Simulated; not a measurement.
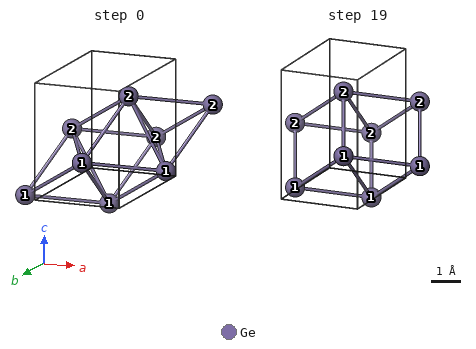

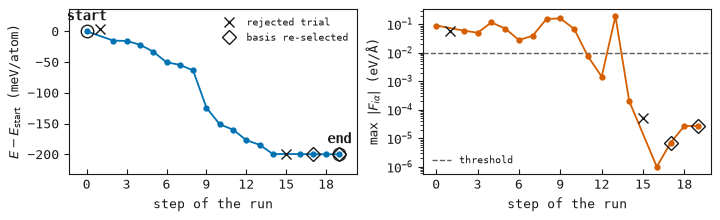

First and last geometry of a relaxation of crystalline Ge (set up in Cmcm), with the history of the run. The picture is a ball-and-stick view of the cell of the calculation, repeated 2 × 2 × 1 with one cell outlined, seen from a free direction.

The run lets cell and atoms move.

Computed with an electronic-structure code, Kohn-Sham DFT of a periodic cell, PBEsol0, built-in PAW.

Input
```yaml
crystal:
  lattice:
    - [1.488052925, -2.59468961, 0.0]
    - [1.488052925, 2.59468961, 0.0]
    - [0.0, 0.0, 4.72759579]
  atoms:
    - { symbol: Ge, position: [0.33344663, 0.66655337, 0.25] }
    - { symbol: Ge, position: [0.66655337, 0.33344663, 0.75] }
hamiltonian:
  xc: { exchange: pbesol, correlation: pbesol, exx: { coeff: 0.25 } }
  pseudopotentials: { kind: paw }
kpoints:
  mp_grid: { grid: [5, 5, 3] }
scf:
  occupations: { method: fermi_dirac, width: 0.05 }
output:
  forces: true
  stress: true
  eigenvalues: true
  write_density: true
  write_potential: true
  elf: true
  volumetric_format: npy
relax:
  f_tol: 0.01
  max_steps: 40
  cell: { stress_tol: 0.05 }
```

### Read the history and describe the run.

It converged. The largest moves relative to the cell, 0.77 Å, are those of Ge1 and Ge2. Ge1 goes along [1 −1 0]. The volume changes by −0.6 %, with a = b 2.991 → 2.753 Å (−8.0 %), c 4.728 → 5.213 Å (+10.3 %), γ 120.3° → 113.3°. Near-neighbour distances that change, for instance: Ge1–Ge2 2.924 → 3.791 Å, Ge1–Ge2 (another image) 2.928 → 2.607 Å, Ge1–Ge1 2.991 → 2.753 Å, Ge1–Ge1 (another image) 2.976 → 3.027 Å. Among the angles between lasting bonds that change: Ge2–Ge1–Ge2 107.6° → 180.0°, Ge1–Ge1–Ge2 120.8° → 90.0°, Ge1–Ge1–Ge2 59.2° → 90.0°. Within 0.06 Å the space group is P6_3/mmc at the start and Cmmm at the end; at a tighter tolerance it can be lower. The energy falls by 200 meV per atom in 15 accepted moves (19 points after the start). The largest force component goes from 0.09 to under 0.0001 eV/Å. Pressure: −0.08 GPa at the start and 0.01 GPa at the end. The line search rejected the trial steps at points 1, 15 of the run, counted from 0. The SCF was repeated twice at an unchanged geometry on a basis and grid sized afresh for the cell, which shifted the energy by 0.3 meV per atom at most. At step 1 the optimiser overshot: the energy rose above the start, and later steps came back.

Limits of the set-up: the k-point mesh may be coarse for a cell with partly filled bands.

The PBEsol0 cell relaxation behind this (2 atoms in its input) needed 2.3 min (wall time) on one NVIDIA H100 GPU, with 2 threads of AMD EPYC 7R13 (Zen 3). The host was shared, so the time is rough. The program was a development build.
